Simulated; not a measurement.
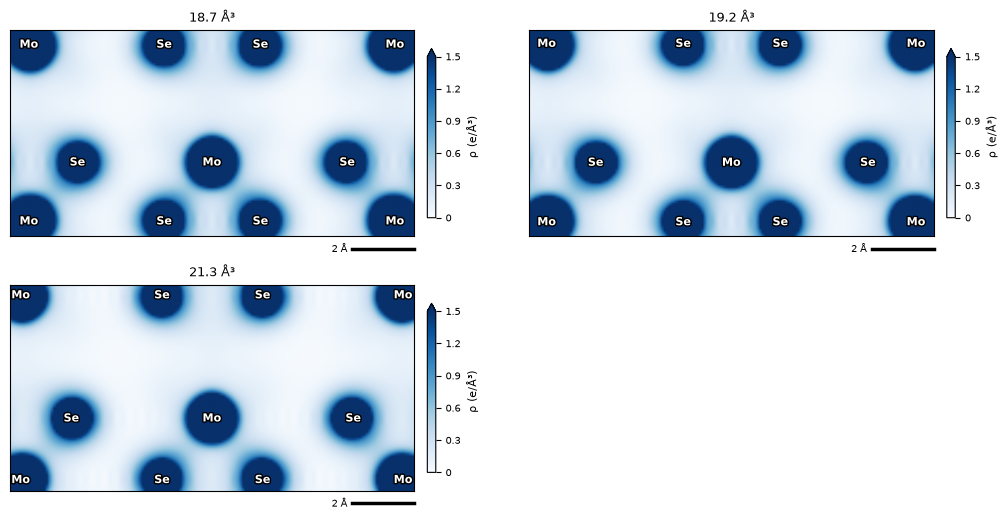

MoSe$_{2}$. The valence pseudo-density of cells scaled evenly to different volumes (given per atom above each panel), on the (110) plane of each (indices in the axes of the cell below), at one length scale and on one colour scale.

A point of a scan over the structure, not its minimum; computed without spin polarisation; PAW files of the earlier set (soft_1).

These are results of an electronic-structure code, DFT PBE+D3(BJ), scalar-relativistic, plane waves, PAW, not measurements.

In a PAW calculation such maps are meaningful between the atoms, not at the nuclei.

The largest cell:

```
CELL_PARAMETERS angstrom
3.45291 0.00000 0.00000
-1.72646 2.99031 0.00000
0.00000 0.00000 12.38145
ATOMIC_POSITIONS crystal
Mo 0.33333 0.66667 0.25000
Mo 0.66667 0.33333 0.75000
Se 0.33333 0.66667 0.61850
Se 0.66667 0.33333 0.11850
Se 0.33333 0.66667 0.88150
Se 0.66667 0.33333 0.38150
```

| volume (Å³/atom) | Mo–Se contact in the plane (Å) | ρ at its midpoint (e/Å³) | pressure (GPa) | 
| --- | --- | --- | --- |
| 18.68 | 2.463 | 0.594 | 10.0 | 
| 19.20 | 2.486 | 0.571 | 5.5 | 
| 20.78 | 2.553 | ? | ? | 
| 21.31 | 2.574 | 0.495 | −7.3 | 

Estimate the missing row, and compare with the calculation.

Over the known rows ln ρ falls by 1.64 per Å of Mo–Se distance (a least-squares line), which gives 0.512 e/Å³ at 2.553 Å; the calculation gives 0.512 e/Å³. For the pressure, a straight line in volume between the neighbouring rows gives −4.1 GPa; the calculation gives −4.8, lower because pressure rises ever faster on compression.

Timing: 4 timed runs behind this (PBE+D3(BJ) single point; inputs of 6 atoms) took 26 to 33 s of wall time each, on 2 threads of Arm Neoverse N1. Launch command: `dft run input.yaml --threads 2 --pin off --max-ram 4096MiB --backend cpu --events-out ev --progress --plain --runs-dir out`. The hosts were shared, so the times are rough. The program was a development build.
